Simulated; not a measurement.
System: AlGaN$_{2}$.

Input

```
crystal:
  lattice:
    - [3.0692724024, 0.0, 0.0]
    - [0.0, 3.0692724024, 0.0]
    - [0.0, 0.0, 4.6294648297]
  atoms:
    - { symbol: Al, position: [0.5, 0.5, 0.5] }
    - { symbol: Ga, position: [0.0, 0.0, 0.0] }
    - { symbol: "N", position: [0.5, 0.0, 0.7396491362] }
    - { symbol: "N", position: [0.0, 0.5, 0.2603508638] }
basis:
  ecutwfc: 520.0
kpoints:
  mp_grid: { grid: [8, 8, 6] }
hamiltonian:
  xc: pbesol
scf:
  occupations: { method: gaussian, width: 0.05 }
output:
  forces: true
  stress: true
  eigenvalues: true
  write_density: true
  write_potential: true
  elf: true
  volumetric_format: npy
```

Run with:

```sh
dft run input.yaml --threads 1 --pin off --max-ram 2048MiB --backend cpu --events-out ev --progress --plain --runs-dir out
```

Below, planes, directions and counts refer to the conventional cell (a = 3.07 Å, b = 3.07 Å, c = 4.63 Å, α = 90.00°, β = 90.00°, γ = 90.00°).

Space group P-4m2; a structure from a database of computed crystals, not necessarily the ambient phase; changed on purpose from its base cell (mode 4 frozen in at +0.000 Å, strain +e along z and -e/2 along x and y +0.0467).

Theory: DFT PBEsol, scalar-relativistic, plane waves, PAW.

Question: What will maps of the valence pseudo-density and electron localisation function show?

Answer: Ga–N (1.95 Å): ρ is about 0.73 e/Å³ halfway; the ELF peaks at about 0.85 in the valence shell of N, 0.7 Å from its nucleus, and is about 0.45 at the midpoint.

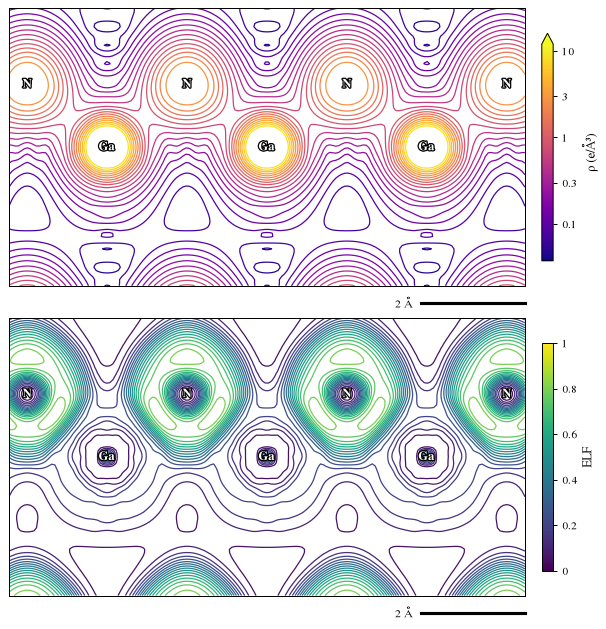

Computed valence pseudo-density and electron localisation function on the (100) plane of the conventional cell, in this order. 

Time and hardware: the PBEsol single point behind this (4 atoms in its input) needed 6 s of wall time on one thread of Arm Neoverse V2, with a peak memory of 0.36 GiB. The host was shared, so the time is rough. The program was a development build.
